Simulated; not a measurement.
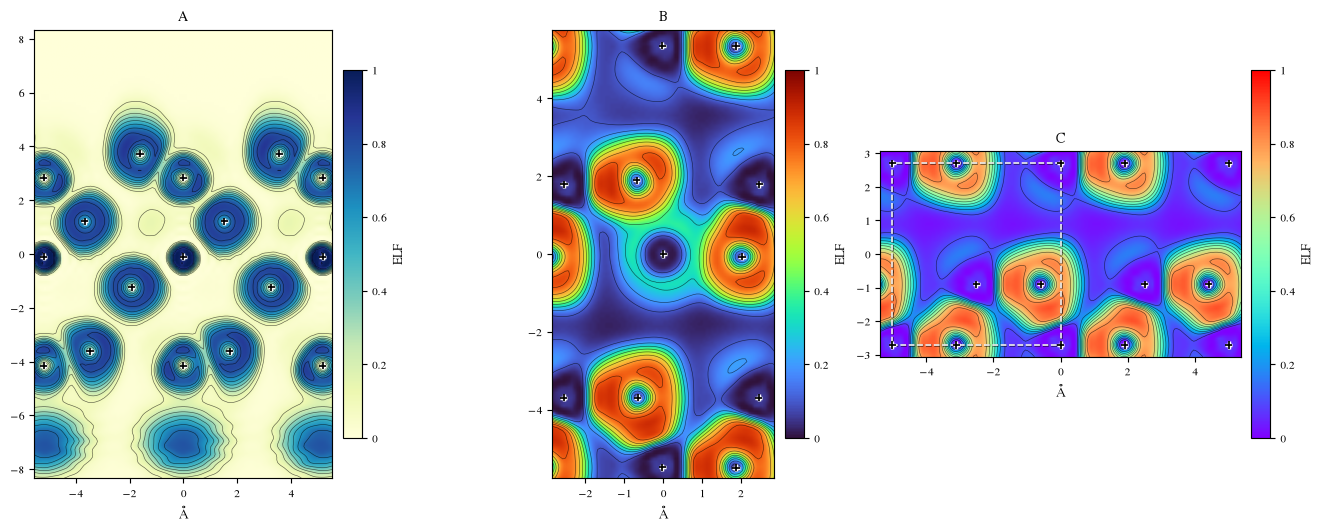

The ELF of 3 systems, each on a plane through atoms (crosses mark nuclei in the plane).

Method: DFT PBE, scalar-relativistic, plane waves, PAW.

System 1: Al$_{7}$GeN$_{8}$ (cell with a defect), the (011) plane of the calculation cell. The program warned that a starting moment wasn't kept; spin-polarised, but the moments vanished.

```yaml
crystal:
  lattice:
    - [0.00000, 0.00000, 5.01796]
    - [-3.13025, 5.42174, 0.00000]
    - [-3.13025, -5.42174, 0.00000]
  atoms:
    - { symbol: Ge, position: [0.00643, 0.19082, 0.34562] }
    - { symbol: Al, position: [0.00115, 0.67044, 0.33398] }
    - { symbol: Al, position: [0.99569, 0.16100, 0.83084] }
    - { symbol: Al, position: [0.00117, 0.67053, 0.83708] }
    - { symbol: Al, position: [0.50605, 0.83009, 0.16535] }
    - { symbol: Al, position: [0.49761, 0.33445, 0.15938] }
    - { symbol: Al, position: [0.49614, 0.82933, 0.66493] }
    - { symbol: Al, position: [0.49760, 0.33455, 0.67582] }
    - { symbol: N, position: [0.41005, 0.16520, 0.33285] }
    - { symbol: N, position: [0.37976, 0.66650, 0.33229] }
    - { symbol: N, position: [0.37154, 0.15877, 0.82963] }
    - { symbol: N, position: [0.37971, 0.66651, 0.83474] }
    - { symbol: N, position: [0.88888, 0.84429, 0.17243] }
    - { symbol: N, position: [0.87108, 0.34468, 0.15065] }
    - { symbol: N, position: [0.87659, 0.82997, 0.66528] }
    - { symbol: N, position: [0.87098, 0.34482, 0.69479] }
```

System 2: AlN, the (110) plane of the conventional cell. Space group P6₃mc.

```yaml
crystal:
  lattice:
    - [3.13025, 0.00000, 0.00000]
    - [-1.56512, 2.71087, 0.00000]
    - [0.00000, 0.00000, 5.01796]
  atoms:
    - { symbol: Al, position: [0.33333, 0.66667, 0.99923] }
    - { symbol: Al, position: [0.66667, 0.33333, 0.49923] }
    - { symbol: N, position: [0.33333, 0.66667, 0.38077] }
    - { symbol: N, position: [0.66667, 0.33333, 0.88077] }
```

System 3: LiNbO$_{3}$ (slab), the (010) plane of the calculation cell, a cut from vacuum to vacuum. 

```
CELL_PARAMETERS angstrom
5.18950 0.00000 0.00000
-2.59475 4.49424 0.00000
0.00000 0.00000 23.46290
ATOMIC_POSITIONS crystal
Nb 0.33333 0.66667 0.32989
Li 0.00000 0.00000 0.39848
O 0.65180 0.64075 0.35266
O 0.98895 0.34820 0.35266
O 0.35925 0.01105 0.35266
Nb 0.66667 0.33333 0.42264
Li 0.33333 0.66667 0.50206
O 0.32425 0.29269 0.45383
O 0.70731 0.03155 0.45383
O 0.96845 0.67575 0.45383
Nb 0.00000 0.00000 0.52591
Li 0.66667 0.33333 0.66818
O 0.27975 0.93260 0.55843
O 0.65285 0.72025 0.55843
O 0.06740 0.34715 0.55843
Nb 0.33333 0.66667 0.62752
Li 0.00000 0.00000 0.68335
O 0.02451 0.67100 0.66533
O 0.32900 0.35351 0.66533
O 0.64649 0.97549 0.66533
```

Match each panel to its system.

Panel A is system 3, LiNbO$_{3}$: the plane holds Nb, O and Li. Nb–O (1.80 Å): the ELF peaks at about 0.80 in the valence shell of O, 0.5 Å from its nucleus, and drops to about 0.35 between the two atoms. Panel B is system 1, Al$_{7}$GeN$_{8}$: the plane holds Ge, Al and N. Al–N (1.88 Å): the ELF peaks at about 0.90 in the valence shell of N, 0.7 Å from its nucleus, and is about 0.90 at the midpoint. Panel C is system 2, AlN: the plane holds Al and N. Al–N (1.90 Å): the ELF peaks at about 0.90 between the atoms, as expected for a shared but strongly polarised pair.

Wall time of the runs: PBE cell relaxation (4 atoms), 24 s on one thread of Arm Neoverse V1; PBE relaxation (2 runs, 16 to 20 atoms), 27 s to 6 min each on 2 threads of Intel Xeon 6975P-C (Granite Rapids). Launch command of the longest: `dft run input.yaml --threads 2 --pin off --max-ram 5120MiB --backend cpu --events-out ev --progress --plain --runs-dir out`. This isn't a like-for-like benchmark. The hosts were shared, and the program was a development build.
